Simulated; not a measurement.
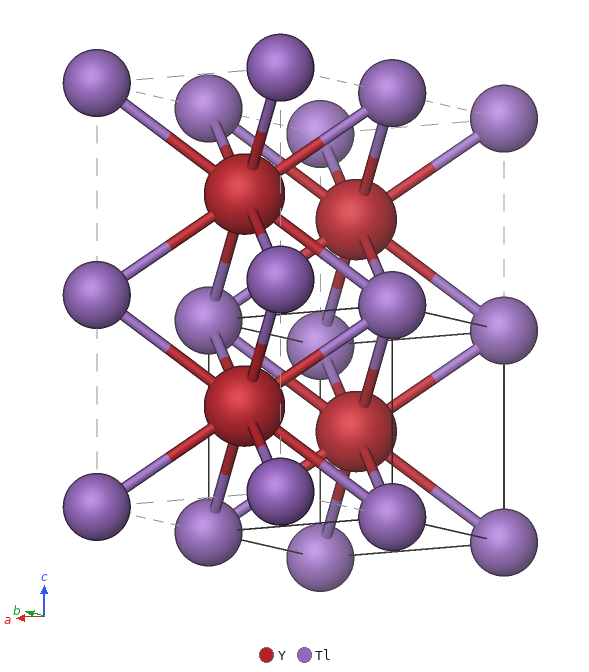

The figure gives a ball-and-stick picture of the atoms, viewed from a general direction. Shown are 1×2×2 repeats of the unit cell, one of them outlined in solid lines. Cell: a = 3.751 Å, b = 3.751 Å, c = 3.751 Å, α = 90.00°, β = 90.00°, γ = 89.43°.

- The solid is YTl.
- Strictly the space group is Cmmm (No. 65, within 0.01 Å). It is a distorted form of a primitive cubic structure, space group Pm-3m (No. 221) within 0.25 Å: caesium chloride (CsCl, B2) type.
- Atoms per cell: 2 (1 Y, 1 Tl).
- Each Y has eight Tl in a cubic arrangement at about 3.2 Å. About every Tl there are eight Y in a cubic arrangement at about 3.2 Å.
- The bonds build a three-dimensional framework.

The structure comes from a structure as deposited in the Crystallography Open Database. The cell was then strained or its atoms displaced on purpose. It was the input of a calculation with the program.

The run behind this (2 atoms in its input) took 7.8 s on one thread (processor not recorded). The program was a development build.
